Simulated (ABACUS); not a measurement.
**LiF: band-structure run (part 1 of 2)**

- system: LiF (2 atoms in the cell)
- method: Kohn-Sham DFT of a periodic cell, r2SCAN, SG15 ONCV 1.2 PBE, no spin polarisation (ABACUS 3.10.1)

The structure derives from an entry of the Crystallography Open Database.

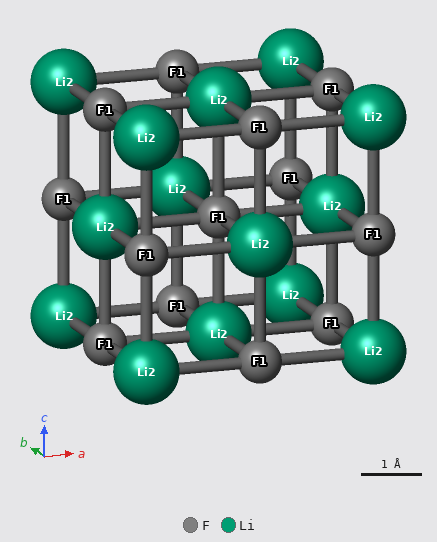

The structure (ball-and-stick view of the cell 4 times as large as that of the calculation, set on its symmetry axes, seen slightly off an axis; atoms are numbered from 1 in the order of the input). Near neighbours in the crystal (not all of them lie inside the picture): F has 6 Li at 2.01 Å; Li has 6 F at 2.01 Å.

The input:
```
INPUT_PARAMETERS
suffix              LiF
calculation         scf
basis_type          lcao
pseudo_dir          ./
orbital_dir         ./
symmetry            1
dft_functional      MGGA_X_R2SCAN+MGGA_C_R2SCAN
ecutwfc             100
pseudo_rcut         10
nspin               1
nbands              15
ks_solver           genelpa
smearing_method     fd
smearing_sigma      0.00367493
scf_thr             1e-07
scf_nmax            100
mixing_type         broyden
mixing_beta         0.7
cal_force           1
cal_stress          1
mixing_tau          1
out_mul             1
out_chg             1
```

File STRU:
```
ATOMIC_SPECIES
F 18.9984 F_ONCV_PBE-1.2.upf
Li 6.9400 Li_ONCV_PBE-1.2.upf

NUMERICAL_ORBITAL
F_confined-atom_6au_2s2p1d.orb
Li_confined-atom_8au_3s1p.orb

LATTICE_CONSTANT
5.3823672976

LATTICE_VECTORS
0.0000000000 0.7071067812 0.7071067812
0.7071067812 0.0000000000 0.7071067812
0.7071067812 0.7071067812 0.0000000000

ATOMIC_POSITIONS
Cartesian

F
0.0
1
0.7071067812 0.7071067812 0.7071067812 1 1 1

Li
0.0
1
0.0000000000 0.0000000000 0.0000000000 1 1 1
```

File KPT:
```
K_POINTS
0
Gamma
8 8 8 0 0 0
```

Machine: 4 threads of Intel Xeon (Sapphire Rapids), 16 GiB of memory available, shared host.

Launch command:
```bash
OMP_NUM_THREADS=1 mpirun -np 4 abacus > log
```

What the program printed:
```
ABACUS v3.10.1

               Atomic-orbital Based Ab-initio Computation at UStc

 ------------------------------------------------------------------------------------

 READING GENERAL INFORMATION
                           global_out_dir = OUT.LiF/
                           global_in_card = INPUT
                               pseudo_dir = ./
                              orbital_dir = ./
                                    DSIZE = 4
                                    GSIZE = 1

 READING UNITCELL INFORMATION
                                    ntype = 2
                  lattice constant (Bohr) = 5.38237
              lattice constant (Angstrom) = 2.84822

 READING ATOM TYPE 1
                               atom label = F
                      L=0, number of zeta = 2
                      L=1, number of zeta = 2
                      L=2, number of zeta = 1
             number of atom for this type = 1

 READING ATOM TYPE 2
                               atom label = Li
                      L=0, number of zeta = 3
                      L=1, number of zeta = 1
             number of atom for this type = 1

                        TOTAL ATOM NUMBER = 2
CARTESIAN COORDINATES ( UNIT =       5.382367297600 Bohr ).
    atom                   x                   y                   z     mag                  vx                  vy                  vz
tauc_F1            0.7071067812        0.7071067812        0.7071067812  0.0000        0.0000000000        0.0000000000        0.0000000000
tauc_Li1            0.0000000000        0.0000000000        0.0000000000  0.0000        0.0000000000        0.0000000000        0.0000000000

                          Volume (Bohr^3) = 110.257
                             Volume (A^3) = 16.3383

 Lattice vectors: (Cartesian coordinate: in unit of a_0)
                   +0           +0.707107           +0.707107
            +0.707107                  +0           +0.707107
            +0.707107           +0.707107                  +0
 Reciprocal vectors: (Cartesian coordinate: in unit of 2 pi/a_0)
            -0.707107           +0.707107           +0.707107
            +0.707107           -0.707107           +0.707107
            +0.707107           +0.707107           -0.707107
 The esolver type has been set to : ksdft_lcao

                PAO radial cut off (Bohr) = 10

 Read in pseudopotential file is F_ONCV_PBE-1.2.upf
                     pseudopotential type = NC
          exchange-correlation functional = PBE
                 nonlocal core correction = 0
                        valence electrons = 7
                                     lmax = 1
                           number of zeta = 0
                     number of projectors = 4
                           L of projector = 0
                           L of projector = 0
                           L of projector = 1
                           L of projector = 1
 XC functional updated to : MGGA_X_R2SCAN+MGGA_C_R2SCAN
          exchange-correlation functional = MGGA_X_R2SCAN+MGGA_C_R2SCAN
                PAO radial cut off (Bohr) = 10

 Read in pseudopotential file is Li_ONCV_PBE-1.2.upf
                     pseudopotential type = NC
          exchange-correlation functional = PBE
                 nonlocal core correction = 0
                        valence electrons = 3
                                     lmax = 1
                           number of zeta = 0
                     number of projectors = 4
                           L of projector = 0
                           L of projector = 0
                           L of projector = 1
                           L of projector = 1
 XC functional updated to : MGGA_X_R2SCAN+MGGA_C_R2SCAN
          exchange-correlation functional = MGGA_X_R2SCAN+MGGA_C_R2SCAN
     initial pseudo atomic orbital number = 0

 SETUP THE ELECTRONS NUMBER
             electron number of element F = 7
       total electron number of element F = 7
            electron number of element Li = 3
      total electron number of element Li = 3
            AUTOSET number of electrons:  = 10
                           occupied bands = 5
                                   NLOCAL = 19
                                   NBANDS = 15
                                   NBANDS = 15
                                   NLOCAL = 19

%%%%%%%%%%%%%%%%%%%%%%%%%%%%%%%%%%%%%%%%%%%%%%%%%%%%%%%%%%%%%%%%%%%%%%%%%%%%%%%%%%%%%%%%%%%%%%%%%%%%%%%%%%
 Warning: the number of valence electrons in pseudopotential > 1 for Li: [He] 2s1
 Pseudopotentials with additional electrons can yield (more) accurate outcomes, but may be less efficient.
 If you're confident that your chosen pseudopotential is appropriate, you can safely ignore this warning.
%%%%%%%%%%%%%%%%%%%%%%%%%%%%%%%%%%%%%%%%%%%%%%%%%%%%%%%%%%%%%%%%%%%%%%%%%%%%%%%%%%%%%%%%%%%%%%%%%%%%%%%%%%

 SETUP THE PLANE WAVE BASIS
 energy cutoff for charge/potential (unit:Ry) = 400
            fft grid for charge/potential = [ 36, 36, 36 ]
                        fft grid division = [ 3, 3, 3 ]
        big fft grid for charge/potential = [ 12, 12, 12 ]
                                     nbxx = 432
                                     nrxx = 11664

 SETUP PLANE WAVES FOR CHARGE/POTENTIAL
                    number of plane waves = 15009
                         number of sticks = 805

 PARALLEL PW FOR CHARGE/POTENTIAL
     PROC   COLUMNS(POT)             PW
        1            201           3752
        2            201           3751
        3            201           3753
        4            202           3753
 --------------- sum -------------------
        4            805          15009
                            number of |g| = 193
                                  max |g| = 293.5
                                  min |g| = 4

----------- Double Check Mixing Parameters Begin ------------
mixing_type: broyden
mixing_beta: 0.7
mixing_gg0: 1
mixing_gg0_min: 0.1
mixing_ndim: 8
----------- Double Check Mixing Parameters End ------------

 LATTICE VECTORS: (CARTESIAN COORDINATE: IN UNIT OF A0)
                   +0           +0.707107           +0.707107
            +0.707107                  +0           +0.707107
            +0.707107           +0.707107                  +0
                       right hand lattice = 1
                                   NORM_A = 1
                                   NORM_B = 1
                                   NORM_C = 1
                           ALPHA (DEGREE) = 60
                           BETA  (DEGREE) = 60
                           GAMMA (DEGREE) = 60

 The lattice vectors have been changed (STRU_SIMPLE.cif)

(for optimal symmetric configuration:)
                             BRAVAIS TYPE = 3
                     BRAVAIS LATTICE NAME = 03. Cubic F (face-centered)
                                    ibrav = 3
                                    IBRAV = 3
                                  BRAVAIS = FACE CENTERED CUBIC
                       LATTICE CONSTANT A = 1.41421
Original cell was already a primitive cell.
                        ROTATION MATRICES = 48
              PURE POINT GROUP OPERATIONS = 48
                   SPACE GROUP OPERATIONS = 48
                              POINT GROUP = O_h
               POINT GROUP IN SPACE GROUP = O_h

 SETUP K-POINTS
                                    nspin = 1
                   Input type of k points = Monkhorst-Pack(Gamma)
                                   nkstot = 512
                       right hand lattice = 1
(for reciprocal lattice: )
                             BRAVAIS TYPE = 2
                     BRAVAIS LATTICE NAME = 02. Cubic I (body-centered)
                                    ibrav = 2
                       right hand lattice = 1
(for k-lattice: )
                             BRAVAIS TYPE = 2
                     BRAVAIS LATTICE NAME = 02. Cubic I (body-centered)
                                    ibrav = 2
                       right hand lattice = 1
                        ROTATION MATRICES = 48
                               nkstot_ibz = 29
K-POINTS REDUCTION ACCORDING TO SYMMETRY
     IBZ    DIRECT_X    DIRECT_Y    DIRECT_Z  WEIGHT  ibz2bz
       1  0.00000000  0.00000000  0.00000000  0.0020       0
       2  0.12500000  0.12500000  0.12500000  0.0156       1
       3  0.25000000  0.25000000  0.25000000  0.0156       2
       4  0.37500000  0.37500000  0.37500000  0.0156       3
       5  0.50000000  0.50000000  0.50000000  0.0078       4
       6  0.12500000  0.12500000  0.00000000  0.0117       9
       7  0.25000000  0.25000000  0.12500000  0.0469      10
       8  0.37500000  0.37500000  0.25000000  0.0469      11
       9  0.50000000  0.50000000  0.37500000  0.0469      12
      10  0.50000000  0.37500000  0.37500000  0.0469      13
      11  0.37500000  0.25000000  0.25000000  0.0469      14
      12  0.12500000  0.12500000  0.25000000  0.0234      15
      13  0.25000000  0.25000000  0.00000000  0.0117      18
      14  0.37500000  0.37500000  0.12500000  0.0469      19
      15  0.50000000  0.50000000  0.25000000  0.0469      20
      16 -0.37500000  0.37500000  0.37500000  0.0469      21
      17  0.50000000  0.25000000  0.25000000  0.0234      22
      18  0.37500000  0.37500000  0.00000000  0.0117      27
      19  0.50000000  0.50000000  0.12500000  0.0469      28
      20 -0.25000000  0.37500000  0.37500000  0.0234      29
      21  0.50000000  0.50000000  0.00000000  0.0059      36
      22  0.37500000  0.25000000  0.12500000  0.0469      83
      23  0.50000000  0.37500000  0.25000000  0.0938      84
      24  0.50000000  0.37500000 -0.37500000  0.0469      85
      25  0.50000000  0.37500000  0.12500000  0.0469      92
      26  0.50000000  0.37500000 -0.25000000  0.0938      93
      27 -0.37500000  0.37500000  0.25000000  0.0469      94
      28 -0.12500000  0.50000000  0.37500000  0.0234     101
      29  0.50000000  0.25000000 -0.25000000  0.0117     166

                               nkstot now = 29
[... K-POINTS DIRECT COORDINATES: 29 rows ...]

           k-point number in this process = 29
       minimum distributed K point number = 29
[... stars of the k points ...]

[... K-POINTS CARTESIAN COORDINATES: 29 rows ...]

[... K-POINTS DIRECT COORDINATES: 29 rows ...]

 SETUP PLANE WAVES FOR WAVE FUNCTIONS
     energy cutoff for wavefunc (unit:Ry) = 100
              fft grid for wave functions = [ 36, 36, 36 ]
                    number of plane waves = 2637
                         number of sticks = 253

 PARALLEL PW FOR WAVE FUNCTIONS
     PROC   COLUMNS(POT)             PW
        1             63            659
        2             63            659
        3             63            659
        4             64            660
 --------------- sum -------------------
        4            253           2637

 SET NONLOCAL PSEUDOPOTENTIAL PROJECTORS
 SET NONLOCAL PSEUDOPOTENTIAL PROJECTORS
 max number of nonlocal projetors among all species is 4

 -------------------------------------------
 SELF-CONSISTENT
 -------------------------------------------

 SETUP SEARCHING RADIUS FOR PROGRAM TO SEARCH ADJACENT ATOMS
                  longest orb rcut (Bohr) = 8
   longest nonlocal projector rcut (Bohr) = 1.78
                     search radius (Bohr) = 19.6
              searching radius is (Bohr)) = 19.6
         searching radius unit is (Bohr)) = 5.38
                         PeriodicBoundary = 1
                        Radius(unit:lat0) = 3.63
                                   glayer = [ 6, 6, 6 ]
                             glayer_minus = [ 5, 5, 5 ]

Find the coordinate range of the input atom(unit:lat0).
                                  min_tau = [ -7.07, -7.07, -7.07 ]
                                  max_tau = [ 7.78, 7.78, 7.78 ]
                                BoxNumber = [ 11, 11, 11 ]

 SETUP EXTENDED REAL SPACE GRID FOR GRID INTEGRATION
                          real space grid = [ 36, 36, 36 ]
                 big cell numbers in grid = [ 12, 12, 12 ]
             meshcell numbers in big cell = [ 3, 3, 3 ]
                        extended fft grid = [ 22, 22, 22 ]
                dimension of extened grid = [ 57, 57, 57 ]
                            UnitCellTotal = 125
              Atom number in sub-FFT-grid = 2
    Local orbitals number in sub-FFT-grid = 19
                                ParaV.nnr = 13686
                                 init_chg = atomic

 LCAO ALGORITHM --------------- ION=   1  ELEC=   1--------------------------------

 Density error is 0.099190976185
----------------------------------------------------------
     Energy           Rydberg                 eV
----------------------------------------------------------
 E_KohnSham     -62.2986059302       -847.6160181071
 E_Harris       -60.3015039768       -820.4440520541
 E_Fermi        0.3098053244         4.2151176828
----------------------------------------------------------

 LCAO ALGORITHM --------------- ION=   1  ELEC=   2--------------------------------

 Density error is 0.0434522601536
```

Cost: the r2SCAN band structure behind this (2 atoms in its input) took 10 s on 4 MPI ranks of Intel Xeon Platinum 8488C (Sapphire Rapids). The machine was shared with other jobs, which can slow a run.
